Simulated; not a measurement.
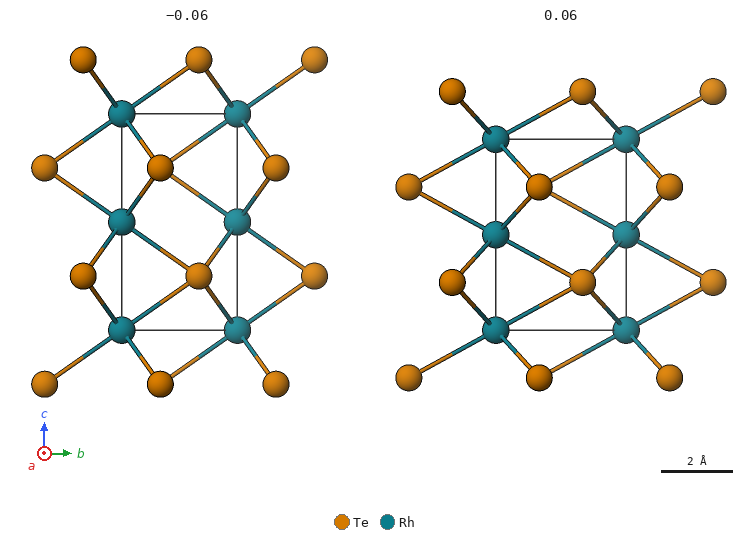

Solid TeRh (set up in P6_3/mmc), under biaxial strain in the a–b plane (c relaxed, atoms fixed by symmetry), with energies (extrapolated to zero smearing) counted from the relaxed crystal, which is the row at zero. The picture shows the first and the last member. The picture is a ball-and-stick view of the cell of the calculation, seen along the a axis.

Computed with an electronic-structure code: DFT PBEsol, scalar-relativistic, plane waves, PAW. Set-up: plane-wave cutoff 420 eV; k-point mesh 18 × 18 × 10; occupations gaussian; smearing width 0.1 eV; no spin polarisation; force threshold 0.008 eV/Å.

```json
{"strain": "−0.06", "energy (meV/atom)": "86.73", "a (Å)": "3.767", "c (Å)": "6.099"}
{"strain": "−0.04", "energy (meV/atom)": "43.14", "a (Å)": "3.847", "c (Å)": "5.874"}
{"strain": "−0.02", "energy (meV/atom)": "?", "a (Å)": "?", "c (Å)": "?"}
{"strain": "0.0", "energy (meV/atom)": "0.00", "a (Å)": "4.007", "c (Å)": "5.604"}
{"strain": "0.02", "energy (meV/atom)": "10.84", "a (Å)": "4.087", "c (Å)": "5.516"}
{"strain": "0.04", "energy (meV/atom)": "43.22", "a (Å)": "4.167", "c (Å)": "5.445"}
{"strain": "0.06", "energy (meV/atom)": "94.47", "a (Å)": "4.247", "c (Å)": "5.383"}
```

**Estimate the missing row from the others, and compare with the calculation.**

A parabola through three neighbouring rows (−0.06, −0.04, 0.0) gives, with Lagrange weights, (−0.3333)(86.73) + (1.0000)(43.14) + (0.3333)(0.00) = 14.23 meV/atom. The calculation gives 11.76 meV/atom (a = 3.927 Å, c = 5.717 Å). The estimate is 2.47 meV/atom too high. From the first member to the last: Rh–Rh 3.050 → 2.691 Å, Rh–Te 2.656 → 2.797 Å.

The whole series:

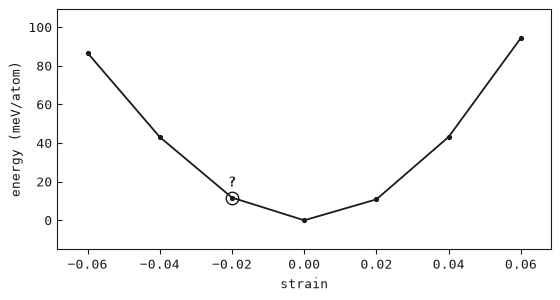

Whether another phase lies lower wasn't checked.

Wall-clock times with 4 atoms in the input, where recorded: PBEsol single point, 27 s; PBEsol cell relaxation (6 runs), 2.2 to 2.8 min each. They ran on one thread of Arm Neoverse V2. Launch command: `dft run input.yaml --threads 1 --pin off --max-ram 2560MiB --backend cpu --events-out ev --progress --plain --runs-dir out`. The times give a sense of scale, and aren't a controlled comparison. The hosts were shared with other jobs. The program was a development build.
